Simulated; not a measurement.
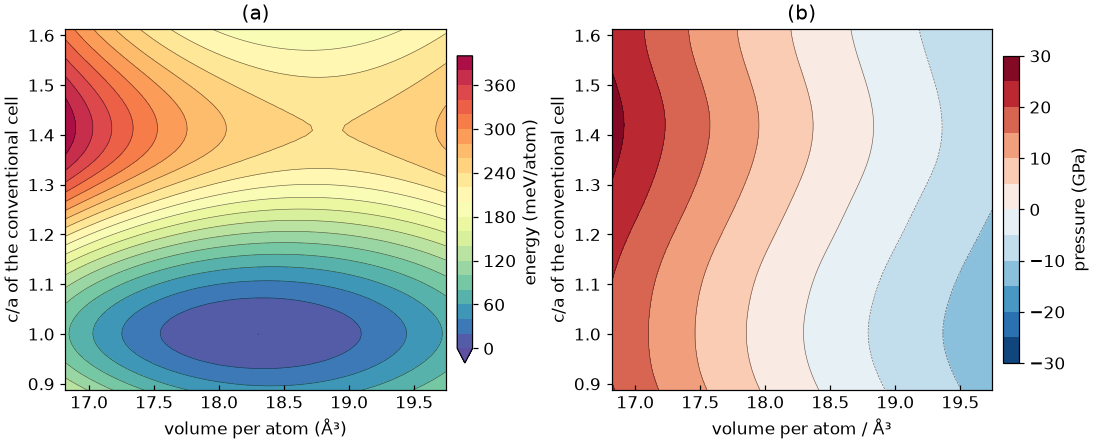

Ta (Im-3m, No. 229; 1 atom in the cell). The energy is mapped over volume and the cell's shape. First axis: volume per atom. Second axis: c/a of the conventional cell. Nothing is relaxed (symmetry fixes all fractional coordinates). The grid has 9 × 11 points. Points are written as (first, second). Energies: meV/atom, counted from the lowest grid point. All numbers below come from DFT PBE, scalar-relativistic, plane waves, PAW. Settings: cutoff 420 eV, k-mesh 20×20×20, gaussian smearing 0.15 eV, no spin polarisation.

Panel (a) is the energy; panel (b) is the computed pressure, in GPa.

The picture shows filled contours. Between grid points the surface is interpolated.

**How does the pressure vary over the map, and what is it at the lowest grid point?**

It runs from −12.9 GPa at (19.743 Å³, 1.000) [bcc] to 26.6 GPa at (16.818 Å³, 1.431). At the lowest grid point, (18.280 Å³, 1.000) [bcc], it is 0.1 GPa. The pressure is minus the slope of the energy with volume, so it vanishes at the true minimum, which need not be a grid point.

PAW datasets: the set soft_1.

Timing: the run behind this took 5.2 min of wall time on one thread of AMD EPYC 9R45 (Zen 5). Command: `dft run input.yaml --threads 1 --pin off --max-ram 2048MiB --backend cpu --events-out ev --progress --plain --runs-dir out`. The host was shared with other jobs. The program was a development build.
